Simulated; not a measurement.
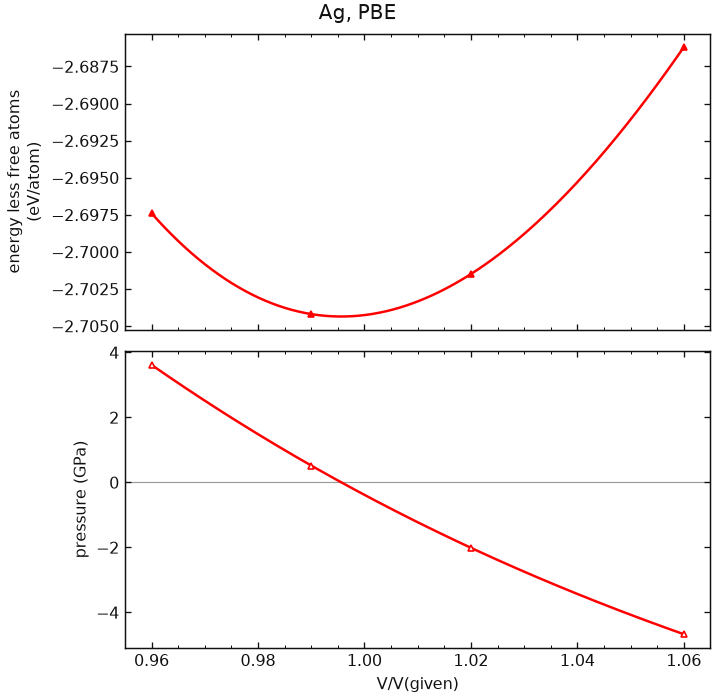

Energy less free atoms and pressure against V/V(given) for Ag, space group P6_3/mmc (No. 194).

V(given) is 18.04 Å³/atom.

The energy less free atoms is −2.6974 eV/atom at V/V(given) 0.96 and −2.6862 eV/atom at 1.06; the lowest computed point is at V/V(given) 0.99 (−2.7042 eV/atom). The pressure falls from 3.615 GPa at V/V(given) 0.96 to −4.673 GPa at 1.06, and changes sign near 1.00.

Calculation: periodic Kohn-Sham DFT of a crystal at fixed atoms, scaled to the stated factor times the given cell; pressure positive in compression, energy less spherical unpolarised free atoms. Level: PBE.

method all-electron LAPW; relativity scalar; k mesh 14×14×4; occupations Fermi–Dirac; smearing width 0.08 eV; basis error target 0.5 (meV/atom); nucleus Gaussian.

Starting cell:
```xyz
4
Lattice="2.8862 0.0000 0.0000 -1.4431 2.4995 0.0000 0.0000 0.0000 10.0000" Properties=species:S:1:pos:R:3 pbc="T T T"
Ag    0.0000    1.6663    2.5000
Ag    1.4431    0.8332    7.5000
Ag    0.0000    0.0000    0.0000
Ag    0.0000    0.0000    5.0000
```

Keep in mind: the atomic fractions, and in a volume scan the shape, are frozen while scaling, which makes layered, chain and framework solids too stiff.

One of the inputs:
```
crystal:
  lattice:
    - [2.9053133657, 0.0, 0.0]
    - [-1.4526566828, 2.5160751807, 0.0]
    - [0.0, 0.0, 10.0662270956]
  atoms:
    - { symbol: Ag, position: [0.3333333333, 0.6666666667, 0.25] }
    - { symbol: Ag, position: [0.6666666667, 0.3333333333, 0.75] }
    - { symbol: Ag, position: [0.0, 0.0, 0.0] }
    - { symbol: Ag, position: [0.0, 0.0, 0.5] }
kpoints:
  mp_grid: { grid: [14, 14, 4] }
  band_path:
    path:
      - [0.0, 0.0, 0.0]
      - [0.5, 0.0, 0.0]
      - [0.3333333333, 0.3333333333, 0.0]
      - [0.0, 0.0, 0.0]
      - [0.0, 0.0, 0.5]
      - [0.5, 0.0, 0.5]
      - [0.3333333333, 0.3333333333, 0.5]
      - [0.0, 0.0, 0.5]
      - [0.5, 0.0, 0.5]
    npoints: 5
scf:
  occupations: { method: fermi_dirac, width: 0.08 }
hamiltonian:
  xc: pbe
  pseudopotentials: { kind: all_electron, lapw: { basis_error: 0.0005 } }
output:
  forces: true
  stress: true
  eigenvalues: true
```

Command:
```bash
dft run input.yaml --threads 1 --pin off --max-ram 4096MiB --backend cpu --events-out ev --progress --plain --runs-dir out
```

Time and hardware: 4 timed runs behind this (inputs of 4 atoms) needed 1.7 to 1.9 min of wall time each, on one thread of Intel Xeon Platinum 8259CL (Skylake/Cascade Lake). The hosts were shared with other jobs. The program was a development build.
